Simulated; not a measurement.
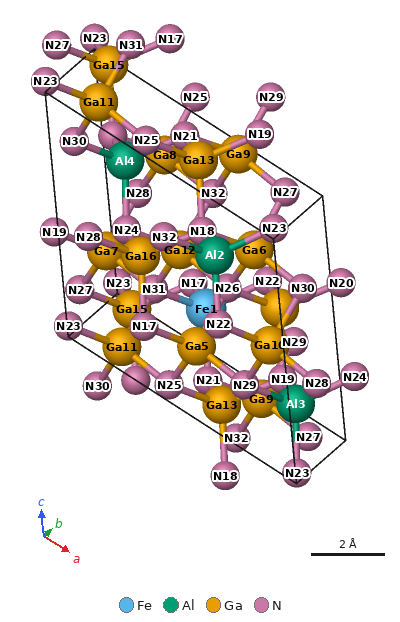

Figure 1. The input geometry of run 1 (ball-and-stick view of the cell of the calculation, seen slightly off an axis; bonded neighbours outside the cell are drawn too; atoms are numbered from 1 in the order of the input). An atom can appear more than once, as a periodic image.

# Al$_{3}$Ga$_{12}$FeN$_{16}$: a changed input and its effect

System: Al$_{3}$Ga$_{12}$FeN$_{16}$ (defect cell, 32 atoms in the cell, total charge +1).
Method of run 1: DFT PBE, scalar-relativistic, plane waves, PAW, spin-polarised.

The structure derives from a Materials Project entry. Text and figures count atoms from 1; the logs count them from 0 in places.

Input, run 1:
```yaml
crystal:
  lattice:
    - [5.1897059282, 0.0, 5.5320303139]
    - [5.1974839529, 0.0, -5.5322870754]
    - [-5.1935949405, 6.3908402014, 0.0001283807]
  atoms:
    - { symbol: Fe, position: [0.4589294433, 0.7910603614, 0.25], spin: 4.0 }
    - { symbol: Al, position: [0.7088117908, 0.0418100519, 0.7505079474] }
    - { symbol: Al, position: [0.9591300024, 0.2921400507, 0.25] }
    - { symbol: Al, position: [0.2083038433, 0.5413021045, 0.7494920526] }
    - { symbol: Ga, position: [0.5427634014, 0.2086760886, 0.25] }
    - { symbol: Ga, position: [0.7923896323, 0.4569178158, 0.7503859765] }
    - { symbol: Ga, position: [0.040216043, 0.7070426392, 0.25] }
    - { symbol: Ga, position: [0.2920036557, 0.9565318393, 0.7496140235] }
    - { symbol: Ga, position: [0.6662479521, 0.8347427149, -0.0004124445] }
    - { symbol: Ga, position: [0.9166603966, 0.0851551594, 0.5004124445] }
    - { symbol: Ga, position: [0.1637098875, 0.3314890057, -0.0016545584] }
    - { symbol: Ga, position: [0.4153644458, 0.5831435641, 0.5016545584] }
    - { symbol: Ga, position: [0.5830869415, 0.4154786674, -0.0009806526] }
    - { symbol: Ga, position: [0.8340675942, 0.66645932, 0.5009806526] }
    - { symbol: Ga, position: [0.0816421512, 0.9167152073, -0.0011933831] }
    - { symbol: Ga, position: [0.3328355343, 0.1679085905, 0.5011933831] }
    - { symbol: "N", position: [0.3521363151, 0.0211228054, 0.25] }
    - { symbol: "N", position: [0.6055208377, 0.2632991508, 0.7491013429] }
    - { symbol: "N", position: [0.8539357132, 0.5138106679, 0.25] }
    - { symbol: "N", position: [0.1064194948, 0.764197808, 0.7508986571] }
    - { symbol: "N", position: [0.4725025478, 0.6410592276, -0.008159984] }
    - { symbol: "N", position: [0.7306625318, 0.8992192116, 0.508159984] }
    - { symbol: "N", position: [0.9698242619, 0.1456011266, -4.59353e-05] }
    - { symbol: "N", position: [0.2198701972, 0.3956470619, 0.5000459353] }
    - { symbol: "N", position: [0.3927788823, 0.2268655201, -0.0009202449] }
    - { symbol: "N", position: [0.6436991273, 0.477785765, 0.5009202449] }
    - { symbol: "N", position: [0.8938379043, 0.7271095315, 0.0001362568] }
    - { symbol: "N", position: [0.1437016475, 0.9769732748, 0.4998637432] }
    - { symbol: "N", position: [0.7748363113, 0.1079084393, 0.25] }
    - { symbol: "N", position: [0.0251875998, 0.3582345364, 0.7505088239] }
    - { symbol: "N", position: [0.2694471576, 0.6020650004, 0.25] }
    - { symbol: "N", position: [0.5246787759, 0.8577257125, 0.7494911761] }
  host:
    lattice:
      - [5.1935949405, 0.0, -0.0001283807]
      - [0.0, 3.1954201007, 0.0]
      - [-0.0038890123, 0.0, 5.5321586946]
    atoms:
      - { symbol: Al, position: [0.0005224618, 0.5, 0.6673119596] }
      - { symbol: Ga, position: [0.4991303624, 0.5, 0.3351907157] }
      - { symbol: Ga, position: [0.4991927327, 0.0, 0.8312983425] }
      - { symbol: Ga, position: [0.9998066572, 0.0, 0.1662298079] }
      - { symbol: "N", position: [0.1193080174, 0.5, 0.3411965515] }
      - { symbol: "N", position: [0.1169919225, 0.0, 0.8253068742] }
      - { symbol: "N", position: [0.6201889506, 0.0, 0.1661594756] }
      - { symbol: "N", position: [0.6324589053, 0.5, 0.6673072731] }
total_charge: 1
basis:
  ecutwfc: 420
  xc_grid: 2
kpoints:
  mp_grid: { grid: [2, 2, 2], shift: [0.5, 0.5, 0.5] }
hamiltonian:
  xc: pbe
scf:
  occupations: { method: gaussian, width: 0.01 }
output:
  forces: true
  stress: false
  eigenvalues: true
  populations: true
  charged_corrections:
    defect_position: [0.45891721, 0.79160525, 0.25]
    epsilon: [[11.0354, 0.0, -0.0101], [0.0, 9.861, 0.0], [-0.0101, 0.0, 9.8862]]
  write_density: true
  write_potential: true
  elf: true
  volumetric_format: npy
magnetization:
  spin_polarized: true
relax:
  adjacent_minimum: "off"
  f_tol: 0.025
  max_steps: 45
```

Launched with:
```bash
dft run input.yaml --threads 4 --pin off --max-ram 10240MiB --backend cpu --events-out ev --progress --plain --runs-dir out
```

Hardware: 4 threads of Oxide Virtual Turin-like (Zen 5), 32 GiB of memory available, shared host.

Output, shortened to warnings, some set-up lines, iterations and results (run 1):
```
Basis set: ecut = 420 eV, 7191 PW (Γ), exchange–correlation on 108×108×120 points (8 copies of the dense FFT grid, shifted against one another)
Symmetry: 2 space group operations
k-points: 3 of 8 (time reversal used)
Initial density: superposition of atomic densities (chi_scale 0.1, normalization cell, long waves kept (reshape's long-wave potential 0.12 eV rms))
[...]
SCF iter   1: F=—  HF=-57673.023466 eV  |F-HF|=—  |Δ(HF+E_count)|=         —  Δρ=5.73e-2 (↑5.73e-2 ↓5.68e-2)  dr2=4.36e1  dr2_m=1.37e-1  M=4.000 μB ∫|m|=4.240 μB  β_m=0.30  …
SCF iter   2: F=—  HF=-57663.821736 eV  |F-HF|=—  |Δ(HF+E_count)|=    9.20e0  Δρ=3.26e-2 (↑3.26e-2 ↓3.25e-2)  dr2=1.31e1  dr2_m=5.70e-2  M=4.000 μB ∫|m|=4.346 μB  β_m=0.46  …
SCF iter   3: F=—  HF=-57660.506275 eV  |F-HF|=—  |Δ(HF+E_count)|=    3.32e0  Δρ=1.26e-2 (↑1.26e-2 ↓1.17e-2)  dr2=1.37e0  dr2_m=3.28e-2  M=4.000 μB ∫|m|=4.299 μB  β_m=0.61  …
SCF iter   4: F=—  HF=-57660.385478 eV  |F-HF|=—  |Δ(HF+E_count)|=   1.21e-1  Δρ=7.70e-3 (↑7.70e-3 ↓6.82e-3)  dr2=7.79e-1  dr2_m=1.96e-2  M=4.000 μB ∫|m|=4.387 μB  β_m=0.54  …
SCF iter   5: F=—  HF=-57660.334462 eV  |F-HF|=—  |Δ(HF+E_count)|=   5.10e-2  Δρ=2.70e-3 (↑2.70e-3 ↓1.83e-3)  dr2=3.50e-2  dr2_m=5.50e-3  M=4.000 μB ∫|m|=4.305 μB  β_m=0.73  …
[... 68 lines ...]
SCF iter   5: F=—  HF=-57660.534340 eV  |F-HF|=—  |Δ(HF+E_count)|=   1.16e-7  Δρ=4.70e-6 (↑4.70e-6 ↓3.29e-6)  dr2=1.18e-7  dr2_m=2.17e-8  M=4.000 μB ∫|m|=4.089 μB  β_m=0.76  …
SCF iter   6: F=—  HF=-57660.534340 eV  |F-HF|=—  |Δ(HF+E_count)|=   3.63e-8  Δρ=1.46e-6 (↑1.46e-6 ↓1.36e-6)  dr2=2.06e-8  dr2_m=2.24e-9  M=4.000 μB ∫|m|=4.089 μB  β_m=0.85  …
SCF iter   7: F=-57660.534340 eV  HF=-57660.534340 eV  |F-HF|=6.76e-8  |Δ(HF+E_count)|=   9.81e-9  Δρ=2.40e-6 (↑2.07e-6 ↓2.40e-6)  dr2=6.84e-8  dr2_m=1.04e-9  M=4.000 μB …
SCF 7 converged in 7 iterations: F = -57660.534340 eV  dr2 = 6.84e-8
relax step   7: F+E_penalty+E_count = -57660.53433987 eV  Δ(F+E_penalty+E_count) = -1.188e-4 eV  max|allowed force component| = 1.081e-2 eV/Å  Δτ_max = 0.0041 Å  (7 SCF …
SCF converged after 7 iterations
Magnetization: 4.0000 μB (132.0000 up, 128.0000 down)
Absolute magnetization: 4.0930 μB (∫|ρ↑−ρ↓|, with the PAW one-centre terms)
Spin contamination: 0.1180 ħ² per cell (⟨S²⟩ above its minimum at these occupations)
Per-site moments (μB) at R_I (Å): [(2.870244799120142, 0.7837036998050981), (0.004685946641972407, 0.7853581164967569), (0.00034947706554733725, 0.788719964902435), (0.004685946641972345, 0.785358116496757), (0.004929730363431068, 0.8027102165513244), (0.00019547288991047395, 0.8060205239446998), …
Free energy (F): -57660.534340 eV
Harris-Foulkes:  -57660.534340 eV  (|F-HF|=6.76e-8)
Internal energy: -57660.534340 eV  (E = F + TS)
E sigma→0 (E₀):  -57660.534340 eV
Fermi energy:    9.463848 eV
--- Per-component energies (eV) ---
  E_band       = -471.132129
  E_kinetic    = 3884.594430
  E_local      = -29126.476393  (includes V_loc(G=0)·N_el)
  E_nonlocal   = 6120.964575
  E_hartree    = 13211.023849
  E_xc         = -2010.687726
  E_vxc        = -2137.629263  (∫ρ·V_xc dr)
  E_paw        = -28721.385300  (= ΣΔE_a)
  E_vpaw       = -5634.650627  (= ΣTr[D̂ρ^β])
  E_aug_tail   = 0.001991  (compensation charges beyond the density's cutoff)
  E_ewald      = -21018.569766
  E_smearing   = -0.000000  (= −TS)
  E_closure    = -0.000000  (closes the sum)
  E_deformation_potential = 17.548183  (in the stress; not in F)
  Σ components = -57660.534340   (vs F -57660.534340, Δ=0.00e0)
--- Forces (eV/Å), atoms counted from 1 ---
  atom   1  Fe     0.00167723    -0.00000000    -0.00688965
[...]
```

The input of run 2 differs as follows (lines with − go, lines with + come):
```diff
-    - { symbol: Fe, position: [0.4589294433, 0.7910603614, 0.25], spin: 4.0 }
+    - { symbol: Fe, position: [0.4589294433, 0.7910603614, 0.25], spin: 1.0 }
-total_charge: 1
```

How does run 2 compare with run 1?

The total energies belong to different systems, so their difference says nothing on which is more stable or more accurate. The gap on the mesh goes from 0.15 to 1.21 eV. The net moment of the cell goes from 4.00 to 5.00 μB. A charged cell is computed with a uniform neutralising background, so its energy and pressure depend on the cell and aren't those of a real crystal. The SCF takes 18 iterations over all geometry steps against 64. On the same kind of shared host run 2 took about 0.27 times as long.

Output, shortened to warnings, some set-up lines, iterations and results (run 2):
```
Basis set: ecut = 420 eV, 7191 PW (Γ), exchange–correlation on 108×108×120 points (8 copies of the dense FFT grid, shifted against one another)
Symmetry: 2 space group operations
k-points: 3 of 8 (time reversal used)
Initial density: superposition of atomic densities (chi_scale 0.1, normalization cell, long waves kept (reshape's long-wave potential 0.12 eV rms))
[...]
SCF iter   1: F=—  HF=-57659.945040 eV  |F-HF|=—  |Δ(HF+E_count)|=         —  Δρ=5.68e-2 (↑5.68e-2 ↓5.49e-2)  dr2=4.19e1  dr2_m=4.43e-1  M=1.382 μB ∫|m|=1.429 μB  β_m=0.30  …
SCF iter   2: F=—  HF=-57653.129251 eV  |F-HF|=—  |Δ(HF+E_count)|=    6.82e0  Δρ=3.54e-2 (↑3.54e-2 ↓3.45e-2)  dr2=1.62e1  dr2_m=1.71e-1  M=1.350 μB ∫|m|=1.427 μB  β_m=0.52  …
SCF iter   3: F=—  HF=-57649.909962 eV  |F-HF|=—  |Δ(HF+E_count)|=    3.22e0  Δρ=1.19e-2 (↑1.13e-2 ↓1.19e-2)  dr2=1.68e0  dr2_m=2.89e-2  M=1.134 μB ∫|m|=1.400 μB  β_m=0.76  …
SCF iter   4: F=—  HF=-57649.780331 eV  |F-HF|=—  |Δ(HF+E_count)|=   1.30e-1  Δρ=5.04e-3 (↑5.04e-3 ↓3.59e-3)  dr2=1.59e-1  dr2_m=3.28e-2  M=1.000 μB ∫|m|=1.409 μB  β_m=0.88  …
SCF iter   5: F=—  HF=-57652.486559 eV  |F-HF|=—  |Δ(HF+E_count)|=         —  Δρ=5.99e-2 (↑5.98e-2 ↓5.99e-2)  dr2=5.10e-1  dr2_m=1.13e1  M=5.000 μB ∫|m|=5.001 μB  β_m=1.00  …
[... 12 lines ...]
SCF iter   2: F=—  HF=-57651.077316 eV  |F-HF|=—  |Δ(HF+E_count)|=   2.58e-7  Δρ=3.47e-6 (↑3.03e-6 ↓3.47e-6)  dr2=2.18e-7  dr2_m=5.06e-9  M=5.000 μB ∫|m|=5.019 μB  β_m=0.59  …
SCF iter   3: F=—  HF=-57651.077316 eV  |F-HF|=—  |Δ(HF+E_count)|=   6.96e-8  Δρ=2.45e-6 (↑1.91e-6 ↓2.45e-6)  dr2=9.74e-8  dr2_m=1.66e-9  M=5.000 μB ∫|m|=5.019 μB  β_m=0.79  …
SCF iter   4: F=-57651.077316 eV  HF=-57651.077316 eV  |F-HF|=2.13e-8  |Δ(HF+E_count)|=   4.73e-8  Δρ=1.84e-6 (↑1.29e-6 ↓1.84e-6)  dr2=2.79e-8  dr2_m=5.35e-10  M=5.000 μB …
SCF 2 converged in 4 iterations: F = -57651.077316 eV  dr2 = 2.79e-8
relax step   2: F+E_penalty+E_count = -57651.07731636 eV  Δ(F+E_penalty+E_count) = -2.054e-6 eV  max|allowed force component| = 6.409e-3 eV/Å  Δτ_max = 0.0000 Å  (4 SCF …
SCF converged after 4 iterations
Magnetization: 5.0000 μB (133.0000 up, 128.0000 down)
Absolute magnetization: 5.0193 μB (∫|ρ↑−ρ↓|, with the PAW one-centre terms)
Spin contamination: 0.0096 ħ² per cell (⟨S²⟩ above its minimum at these occupations)
Per-site moments (μB) at R_I (Å): [(3.4402445077183836, 0.8108345343153088), (0.004266381511005698, 0.7843821246487519), (0.00032868500566266673, 0.7867154855611914), (0.0042663815110058, 0.7843821246487518), (0.004686348872640286, 0.8062973305461398), (0.00013850246287364548, 0.8062912639579566), …
Free energy (F): -57651.077316 eV
Harris-Foulkes:  -57651.077316 eV  (|F-HF|=2.13e-8)
Internal energy: -57651.077316 eV  (E = F + TS)
E sigma→0 (E₀):  -57651.077316 eV
Fermi energy:    10.046195 eV
--- Per-component energies (eV) ---
  E_band       = -455.115267
  E_kinetic    = 3901.320434
  E_local      = -29084.593847  (includes V_loc(G=0)·N_el)
  E_nonlocal   = 6128.086728
  E_hartree    = 13195.266669
  E_xc         = -2021.683847
  E_vxc        = -2151.941888  (∫ρ·V_xc dr)
  E_paw        = -28724.752233  (= ΣΔE_a)
  E_vpaw       = -5638.511557  (= ΣTr[D̂ρ^β])
  E_aug_tail   = 0.002092  (compensation charges beyond the density's cutoff)
  E_ewald      = -21044.723312
  E_smearing   = -0.000000  (= −TS)
  E_closure    = -0.000000  (closes the sum)
  Σ components = -57651.077316   (vs F -57651.077316, Δ=0.00e0)
--- Forces (eV/Å), atoms counted from 1 ---
  atom   1  Fe    -0.00201658    -0.00000000    -0.00280989
  atom   2  Al    -0.00100531     0.00125401    -0.00075793
[...]
```

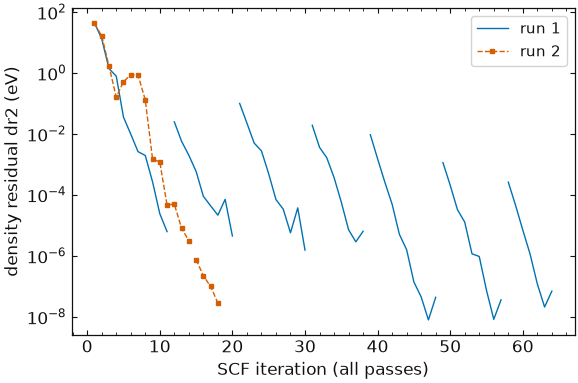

Figure 2. Convergence of the two runs: density residual dr2 against the SCF iteration. A break in a curve parts two SCF passes. Run 1 takes 64 iterations in all, and run 2 takes 18.

The two runs side by side:

```tsv
quantity	run 1	run 2
outcome	converged	converged
free energy per atom (eV)	−1801.8917	−1801.5962
gap on the mesh (eV)	0.15	1.21
net moment of the cell (μB)	4.00	5.00
absolute moment of the cell (μB)	4.09	5.02
largest force (eV/Å)	0.011	0.006
SCF iterations	64	18
irreducible k-points	3	3
wall time (shared host)	1.9 min	31 s
```

For both runs: Semilocal DFT without U tends to delocalise the d electrons of such compounds and to underestimate the gap. For run 1: The cell is charged and computed with a neutralising background, so its energy and pressure depend on the cell and aren't those of a real crystal. The mesh needn't hold the band edges, so the true gap of this method can differ. The k-point mesh may be coarse for a cell of this size, so the results may not be converged.
